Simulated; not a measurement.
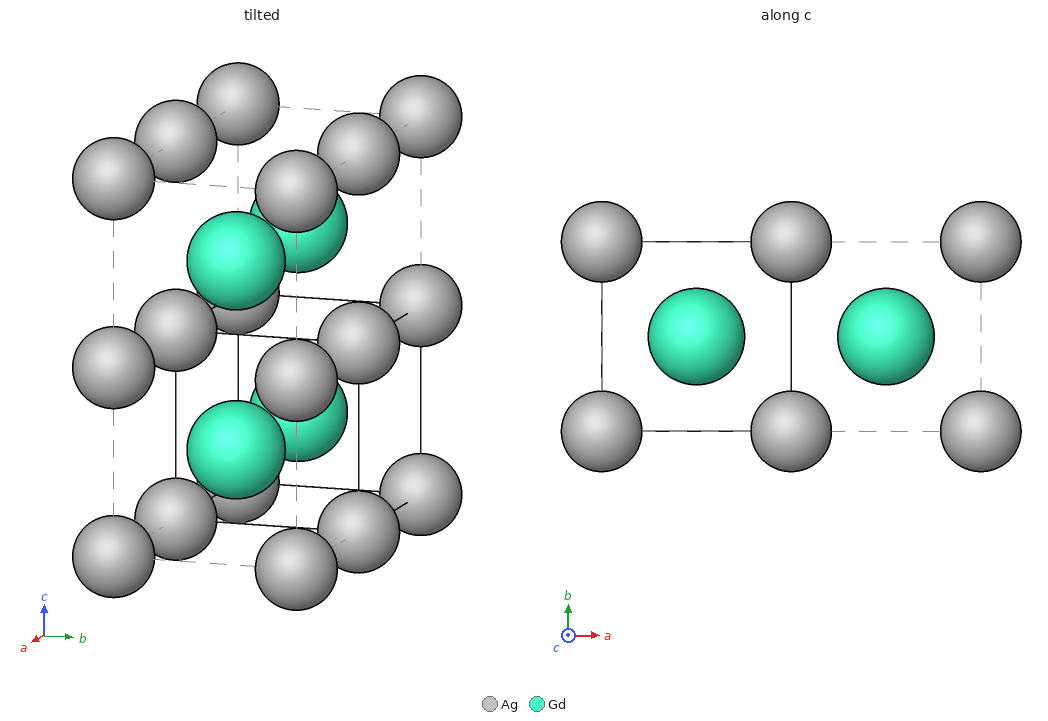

Shown here is a spheres-only view of the crystal, taken slightly off an axis and along the c axis. A block of 2×1×2 cells is shown, with one conventional unit cell in solid outline. Cell: a = 3.632 Å, b = 3.632 Å, c = 3.632 Å, α = 90.00°, β = 90.00°, γ = 90.00°.

In words:

The formula is GdAg. Space group Pm-3m (No. 221), lattice primitive cubic. It belongs to the family called caesium chloride (CsCl, B2) type. There are 2 atoms in the cell: 1 Gd, 1 Ag. Each Ag atom is coordinated by eight Gd in a cubic arrangement at about 3.1 Å. Gd is linked to eight Ag in a cubic arrangement at about 3.1 Å.

About the cell: it is a structure as deposited in the Crystallography Open Database, scaled to 97.7 % of the listed volume, and it is unrelaxed. The program was used for an electronic-structure calculation on it.

Timing: the run behind this (4 atoms in its input) took 29 s of wall time on one thread (processor not recorded). The program was a development build.
